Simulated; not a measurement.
## Run report: Zn7H12Se7, geometry relaxation (part 1 of 4)

The run: geometry relaxation of Zn7H12Se7 (26 atoms in the cell). Method and program: DFT PBE, scalar-relativistic, plane waves, PAW, no spin polarisation.

The structure derives from an entry of the Crystallography Open Database. It belongs to a series of runs on one base structure; here: wire along [1 1 0], 14 atoms a period, capped with H. Figures and captions count atoms from 1; the log counts them from 0 in places.

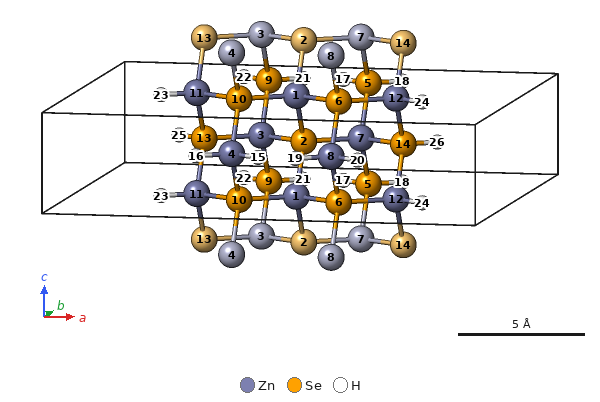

**Figure 1.** The starting structure (ball-and-stick view of the cell of the calculation, with the vacuum cut short, seen slightly off an axis; neighbours outside the cell are drawn fainter; atoms are numbered from 1 in the order of the input). An atom can appear more than once, as a periodic image.

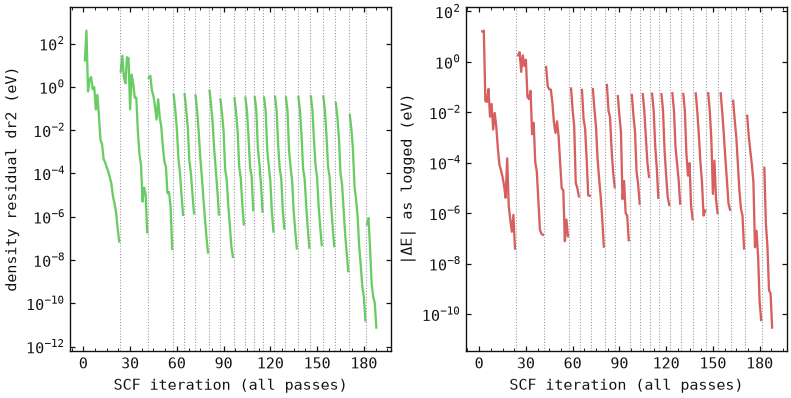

**Figure 2.** Convergence of the self-consistent field: density residual dr2 and size of the energy change against the SCF iteration. The dotted lines part the SCF passes of the relaxation: geometry steps, rejected trials and re-solves on a re-selected basis. The 20 passes take 6 to 23 iterations each, 188 in all.

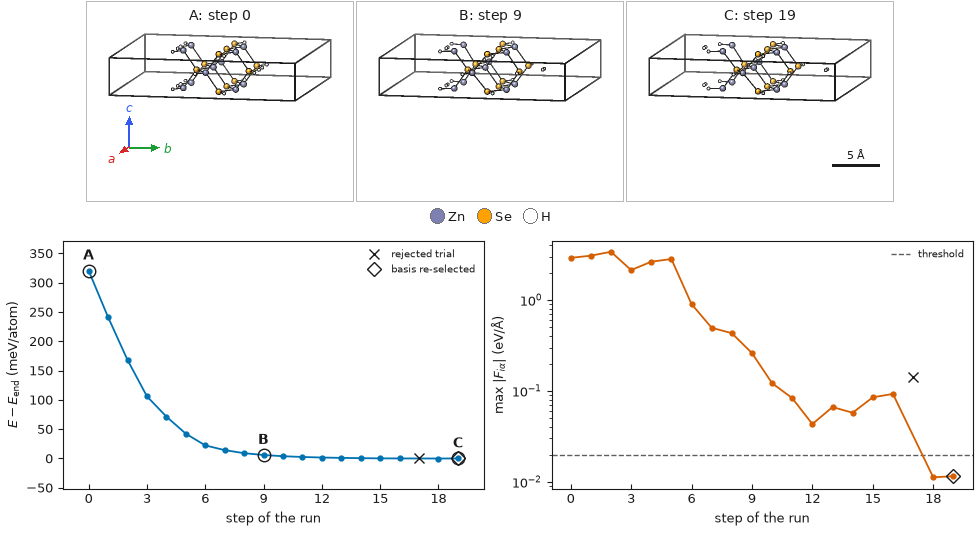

**Figure 3.** Frames of the relaxation (ball-and-stick view of the cell of the calculation, with the vacuum cut short (origin shifted), seen slightly off an axis) above the curves, on which the letters mark them (the first geometry is step 0 here and step 1 in the log).

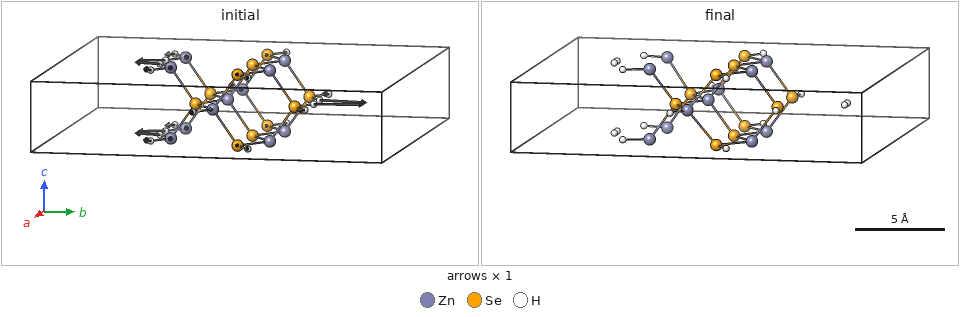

**Figure 4.** Before (left) and after (right) the relaxation, at one scale (ball-and-stick view of the cell of the calculation, with the vacuum cut short (origin shifted), seen slightly off an axis). The black arrows give the displacements (without the part carried along by the change of the cell), at true length. The largest moves relative to the cell, 2.88 Å, are those of H17 and H21. By element the largest moves are H 2.88 Å, Zn 0.36 Å, Se 0.23 Å. Along the periodic axis the drawn cell goes c 4.053 → 4.010 Å (−1.1 %). Distances before and after: Se5–H17 1.470 → 3.881 Å, Zn4–H15 1.550 → 3.192 Å, H17–H21 1.653 → 0.751 Å, H15–H19 1.522 → 0.753 Å. New near contacts form: H15–H19 (1.52 → 0.75 Å), H17–H21 (1.65 → 0.75 Å). Near contacts open: Se5–H17 (1.47 → 3.88 Å), Se9–H21 (1.47 → 3.88 Å), Zn4–H15 (1.55 → 3.19 Å), Zn8–H19 (1.55 → 3.19 Å). Among the angles that change: Se6–Zn8–H20 109.5° → 126.3°, Se10–Zn11–H23 109.5° → 125.4°, Zn3–Se9–H22 109.5° → 94.7°. After 18 geometry steps the energy has fallen by 321 meV per atom. Largest force component: 2.9 eV/Å at the start, 0.012 eV/Å at the end. The line search rejected the trial step at point 17 (counted from 0) and went back. A last SCF at the same geometry on a re-selected plane-wave basis shifts the energy by +0.1 meV per atom. (Atoms are counted from 1 in the order of the input.)

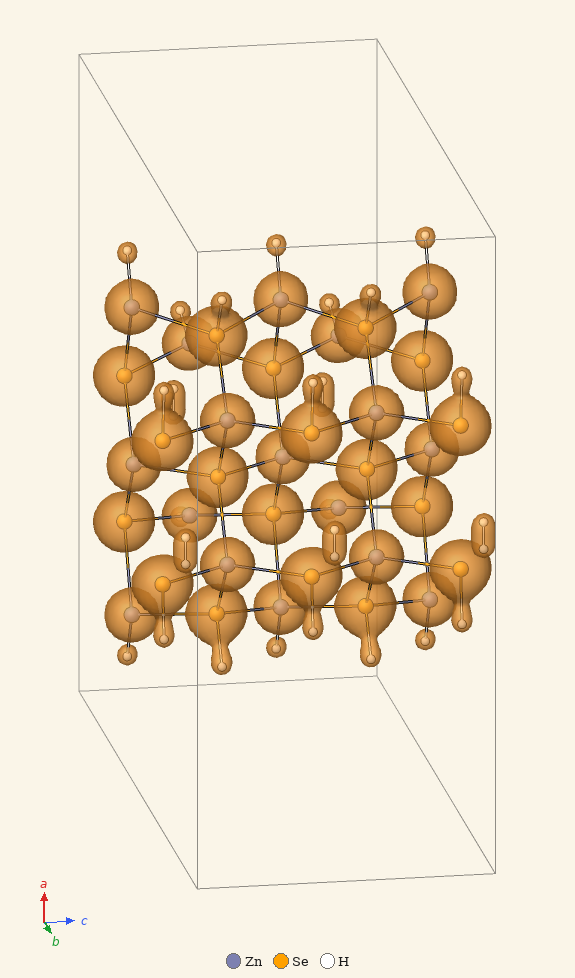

**Figure 5.** Isosurface of the valence pseudo-density at 1 e/Å³ (orange), seen from the side, at a tilt. Sticks mark near contacts. At this value the density breaks into separate islands; it holds about 70 % of the electrons treated as valence. It is pinched off along the Zn–H (1.54 Å) and Zn–Se (2.48 Å) contacts. On the grid the lowest density along these lines, outside the cores, is 1.8 e/Å³ (H–H, 0.75 Å), 1.1 e/Å³ (Se–H, 1.48 Å), 0.81 e/Å³ (Zn–H, 1.54 Å) and 0.41 e/Å³ (Zn–Se, 2.48 Å). The plotted fields are those of the smooth pseudo-waves, so they aren't physical inside the PAW spheres.

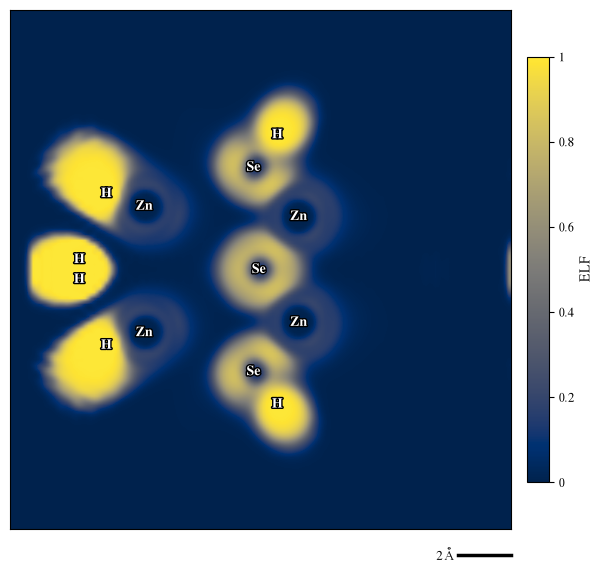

**Figure 6.** Electron localisation function on the (001) plane of the calculation cell, a cut from vacuum to vacuum. Atoms in the plane: Se, Zn and H. H–H (0.75 Å): the ELF is about 1 at the midpoint (a covalent bond by its length). Se–H (1.48 Å): the ELF climbs to about 1 towards the hydrogen, as it does in any bond to H; a covalent bond by its length. Zn–H (1.54 Å): the ELF climbs to about 1 towards the hydrogen. Zn–Se (2.48 Å): the ELF is about 0.60 at the midpoint. Zn–Se (2.49 Å): the ELF is about 0.60 at the midpoint.

The input and output of the run follow.

## Input
```yaml
crystal:
  lattice:
    - [19.6, 0.0, 0.0]
    - [0.0, 18.2, 0.0]
    - [0.0, 0.0, 4.05302313]
  atoms:
    - { symbol: Zn, position: [0.5, 0.4619018668, 0.0] }
    - { symbol: Se, position: [0.5, 0.5406359366, 0.5] }
    - { symbol: Zn, position: [0.3966065528, 0.6193700063, 0.5] }
    - { symbol: Zn, position: [0.3966065528, 0.3044337273, 0.5] }
    - { symbol: Se, position: [0.6033934472, 0.6981040761, 0.0] }
    - { symbol: Se, position: [0.6033934472, 0.383167797, 0.0] }
    - { symbol: Zn, position: [0.6033934472, 0.6193700063, 0.5] }
    - { symbol: Zn, position: [0.6033934472, 0.3044337273, 0.5] }
    - { symbol: Se, position: [0.3966065528, 0.6981040761, 0.0] }
    - { symbol: Se, position: [0.3966065528, 0.383167797, 0.0] }
    - { symbol: Zn, position: [0.2932131056, 0.4619018668, 0.0] }
    - { symbol: Zn, position: [0.7067868944, 0.4619018668, 0.0] }
    - { symbol: Se, position: [0.2932131056, 0.5406359366, 0.5] }
    - { symbol: Se, position: [0.7067868944, 0.5406359366, 0.5] }
    - { symbol: H, position: [0.4611764355, 0.2552637868, 0.5] }
    - { symbol: H, position: [0.3320366701, 0.2552637868, 0.5] }
    - { symbol: H, position: [0.5421562036, 0.7447362132, 0.0] }
    - { symbol: H, position: [0.6646306908, 0.7447362132, 0.0] }
    - { symbol: H, position: [0.5388235645, 0.2552637868, 0.5] }
    - { symbol: H, position: [0.6679633299, 0.2552637868, 0.5] }
    - { symbol: H, position: [0.4578437964, 0.7447362132, 0.0] }
    - { symbol: H, position: [0.3353693092, 0.7447362132, 0.0] }
    - { symbol: H, position: [0.2286432229, 0.4127319263, 0.0] }
    - { symbol: H, position: [0.7713567771, 0.4127319263, 0.0] }
    - { symbol: H, position: [0.231975862, 0.5872680737, 0.5] }
    - { symbol: H, position: [0.768024138, 0.5872680737, 0.5] }
basis:
  ecutwfc: 420
kpoints:
  mp_grid: { grid: [1, 1, 8] }
hamiltonian:
  xc: pbe
scf:
  occupations: { method: gaussian, width: 0.05 }
output:
  forces: true
  stress: true
  eigenvalues: true
  populations: true
  write_density: true
  write_potential: true
  elf: true
  volumetric_format: npy
relax:
  adjacent_minimum: "off"
  f_tol: 0.02
  max_steps: 45
  cell: { fix: [a, b, alpha, beta, gamma], stress_tol: 0.03 }
```

Launched with:
```bash
dft run input.yaml --threads 4 --pin off --max-ram 11264MiB --backend cpu --events-out ev --progress --plain --runs-dir out
```

## What the program printed
```
Engine: dft, aarch64-unknown-linux-gnu
Pseudopotentials: kind: paw
Pseudopotential: Zn, paw, valence charge 12, recommended cutoff 420 eV (normal), Zn.paw
Pseudopotential: Se, paw, valence charge 16, recommended cutoff 420 eV (normal), Se.paw
Pseudopotential: H, paw, valence charge 1, recommended cutoff 420 eV (normal), H.paw
Functional definition: PBE
  parameter kappa = 0.804
  parameter beta = 0.06672455060314922
  exchange = pbe_x(kappa = kappa, mu = beta*pi^2/3)
  correlation = pbe_c(beta = beta)
Crystal: 26 atoms, lattice volume = 1445.794 Å³
Basis set: ecut = 420 eV, 28273 PW (Γ), exchange–correlation on 270×250×60 points (8 copies of the dense FFT grid, shifted against one another)
Bands: 130, of which v1, the nominal top of the filled ones, is band 104 counted from 1 (103 counted from 0)
Symmetry: 4 space group operations
Space group: Pmm2 (ITA 25), of the structure as read, at distance tolerance 1.1e-4 Å
k-points: 5 of 8
Non-local potential: Zn, projectors of the file, l = 0: 2, l = 1: 2, l = 2: 3, l = 3: 1
Non-local potential: Se, projectors of the file, l = 0: 2, l = 1: 2, l = 2: 3, l = 3: 1
Non-local potential: H, projectors of the file, l = 0: 2, l = 1: 1
PAW form: soft (Blöchl's): semilocal exchange-correlation on the pseudo side does not see the compensation charge
PAW one-centre angular grid: Zn, 590 points (default); XC on 64 Gauss nodes
PAW one-centre angular grid: Se, 590 points (default); XC on 64 Gauss nodes
PAW one-centre angular grid: H, 110 points (default); XC on 64 Gauss nodes
Initial density: superposition of atomic densities (neutral atoms: chi_scale 0, normalization atom), corrected by the library's trained network
Initial wavefunctions: pseudopotential atomic-orbital guess
Functional: x = pbe(κ = 0.804, μ = 0.2195149727645171), c = pbe(β = 0.06672455060314922)
SCF iter   1: F=—  HF=-61704.393329 eV  |F-HF|=—  |Δ(HF+E_count)|=         —  Δρ=9.95e-3  dr2=1.67e1  ethr=1.77e-3  ⟨swp⟩=6.8  Hψ=2817  notcnv=0  defer=52
preconditioner: auto → Resta (q_TF=auto, 1.975 Å⁻¹)  ε∞=2.2  [insulator: Δε(μ)=0.507 eV  Ē_g=10.285 eV  σ=0.050 eV  W_gap=1.00  n_scr=200 (ndim 8)  ℏωp=11.5 eV  f_vac=0.675  D(μ)=0.00/eV (n_scr^D=0)  ε∞_Penn≈2.2  vacuum switching on, ρ_ref=7.7e-3 e/Å³]
SCF iter   2: F=—  HF=-61720.627259 eV  |F-HF|=—  |Δ(HF+E_count)|=    1.62e1  Δρ=4.42e-2  dr2=3.98e2  ethr=1.77e-3  ⟨swp⟩=4.2  Hψ=1078  notcnv=0  defer=102  recentre
preconditioner: auto → LDOS  [insulator: Δε(μ)=0.117 eV  Ē_g=9.531 eV  σ=0.050 eV  W_gap=0.52  n_scr=200 (ndim 8)  ℏωp=11.5 eV  f_vac=0.678  D(μ)=6.41/eV (n_scr^D=20)  ε∞_Penn≈2.4  β→1.0]
SCF iter   3: F=—  HF=-61703.359873 eV  |F-HF|=—  |Δ(HF+E_count)|=    1.73e1  Δρ=3.77e-3  dr2=6.11e-1  ethr=1.77e-3  ⟨swp⟩=3.8  Hψ=1025  notcnv=0  defer=100
SCF iter   4: F=—  HF=-61703.332288 eV  |F-HF|=—  |Δ(HF+E_count)|=   2.76e-2  Δρ=5.76e-3  dr2=2.22e0  ethr=2.94e-4  ⟨swp⟩=2.8  Hψ=803  notcnv=0  defer=91  recentre
SCF iter   5: F=—  HF=-61703.358178 eV  |F-HF|=—  |Δ(HF+E_count)|=   2.59e-2  Δρ=4.92e-3  dr2=2.88e0  ethr=2.94e-4  ⟨swp⟩=2.4  Hψ=840  notcnv=0  defer=94
SCF iter   6: F=—  HF=-61703.274017 eV  |F-HF|=—  |Δ(HF+E_count)|=   8.42e-2  Δρ=2.81e-3  dr2=7.77e-1  ethr=2.94e-4  ⟨swp⟩=2.2  Hψ=780  notcnv=0  defer=94
SCF iter   7: F=—  HF=-61703.267330 eV  |F-HF|=—  |Δ(HF+E_count)|=   6.69e-3  Δρ=2.97e-3  dr2=9.76e-1  ethr=2.94e-4  ⟨swp⟩=2.0  Hψ=774  notcnv=0  defer=94
SCF iter   8: F=—  HF=-61703.245937 eV  |F-HF|=—  |Δ(HF+E_count)|=   2.14e-2  Δρ=1.15e-3  dr2=8.95e-2  ethr=2.94e-4  ⟨swp⟩=1.0  Hψ=556  notcnv=0  defer=94
SCF iter   9: F=—  HF=-61703.248019 eV  |F-HF|=—  |Δ(HF+E_count)|=   2.08e-3  Δρ=2.04e-3  dr2=4.27e-1  ethr=4.30e-5  ⟨swp⟩=2.0  Hψ=577  notcnv=0  defer=94  recentre
SCF iter  10: F=—  HF=-61703.238606 eV  |F-HF|=—  |Δ(HF+E_count)|=   9.41e-3  Δρ=8.11e-4  dr2=4.48e-2  ethr=4.30e-5  ⟨swp⟩=2.0  Hψ=864  notcnv=0  defer=94
SCF iter  11: F=—  HF=-61703.235932 eV  |F-HF|=—  |Δ(HF+E_count)|=   2.67e-3  Δρ=3.97e-4  dr2=3.59e-3  ethr=2.16e-5  ⟨swp⟩=2.0  Hψ=833  notcnv=0  defer=94
SCF iter  12: F=—  HF=-61703.235542 eV  |F-HF|=—  |Δ(HF+E_count)|=   3.90e-4  Δρ=2.49e-4  dr2=2.27e-3  ethr=1.73e-6  ⟨swp⟩=2.0  Hψ=856  notcnv=0  defer=94
SCF iter  13: F=—  HF=-61703.235458 eV  |F-HF|=—  |Δ(HF+E_count)|=   8.40e-5  Δρ=1.45e-4  dr2=4.65e-4  ethr=1.09e-6  ⟨swp⟩=2.0  Hψ=838  notcnv=0  defer=94
SCF iter  14: F=—  HF=-61703.235509 eV  |F-HF|=—  |Δ(HF+E_count)|=   5.12e-5  Δρ=1.28e-4  dr2=3.20e-4  ethr=2.23e-7  ⟨swp⟩=2.0  Hψ=865  notcnv=0  defer=94
SCF iter  15: F=—  HF=-61703.235482 eV  |F-HF|=—  |Δ(HF+E_count)|=   2.78e-5  Δρ=9.54e-5  dr2=1.95e-4  ethr=1.54e-7  ⟨swp⟩=2.0  Hψ=898  notcnv=0  defer=94
SCF iter  16: F=—  HF=-61703.235494 eV  |F-HF|=—  |Δ(HF+E_count)|=   1.23e-5  Δρ=7.46e-5  dr2=1.21e-4  ethr=9.39e-8  ⟨swp⟩=1.0  Hψ=673  notcnv=0  defer=94
SCF iter  17: F=—  HF=-61703.235498 eV  |F-HF|=—  |Δ(HF+E_count)|=   4.09e-6  Δρ=5.62e-5  dr2=6.61e-5  ethr=5.83e-8  ⟨swp⟩=2.0  Hψ=606  notcnv=0  defer=94
SCF iter  18: F=—  HF=-61703.235647 eV  |F-HF|=—  |Δ(HF+E_count)|=   1.49e-4  Δρ=3.84e-5  dr2=3.35e-5  ethr=3.18e-8  ⟨swp⟩=2.0  Hψ=862  notcnv=0  defer=94
SCF iter  19: F=—  HF=-61703.235649 eV  |F-HF|=—  |Δ(HF+E_count)|=   1.89e-6  Δρ=1.98e-5  dr2=8.97e-6  ethr=1.61e-8  ⟨swp⟩=2.0  Hψ=864  notcnv=0  defer=94
SCF iter  20: F=—  HF=-61703.235649 eV  |F-HF|=—  |Δ(HF+E_count)|=   5.42e-7  Δρ=1.51e-5  dr2=4.14e-6  ethr=4.31e-9  ⟨swp⟩=2.0  Hψ=800  notcnv=0  defer=94
SCF iter  21: F=—  HF=-61703.235649 eV  |F-HF|=—  |Δ(HF+E_count)|=   1.84e-7  Δρ=7.26e-6  dr2=1.61e-6  ethr=1.99e-9  ⟨swp⟩=2.0  Hψ=805  notcnv=0  defer=94
SCF iter  22: F=—  HF=-61703.235650 eV  |F-HF|=—  |Δ(HF+E_count)|=   8.64e-7  Δρ=3.66e-6  dr2=2.99e-7  ethr=7.76e-10  ⟨swp⟩=2.0  Hψ=899  notcnv=0  defer=94
SCF iter  23: F=-61703.235650 eV  HF=-61703.235650 eV  |F-HF|=2.68e-8  |Δ(HF+E_count)|=   3.98e-8  Δρ=1.74e-6  dr2=7.19e-8  ethr=4.81e-11  ⟨swp⟩=22.6  Hψ=5719  notcnv=0
SCF 1 converged in 23 iterations: F = -61703.235650 eV  dr2 = 7.19e-8
  greatest PAW one-centre occupation: 1.000 electrons in one spin orbital (limit 2), on the Se atom at site 4 (counted from 0), in its partial waves of l = 2
relax step   1: F+E_penalty+E_count = -61703.23564986 eV  Δ(F+E_penalty+E_count) = +0.000e0 eV  max|allowed force component| = 2.905e0 eV/Å  Δτ_max = 0.0000 Å  P = +1.076 GPa  Ω = 1445.794 Å³  fix = [a, b, alpha, beta, gamma]  reactions: a +1.063, b +1.003 GPa  (23 SCF iters, dr2 threshold 1.00e-7 eV, accepted)
```

Time and hardware: the PBE cell relaxation behind this (26 atoms in its input) needed 17 min of wall time on 4 threads of Arm Neoverse V2, with a peak memory of 3.4 GiB. The host was shared with other jobs. The program was a development build.
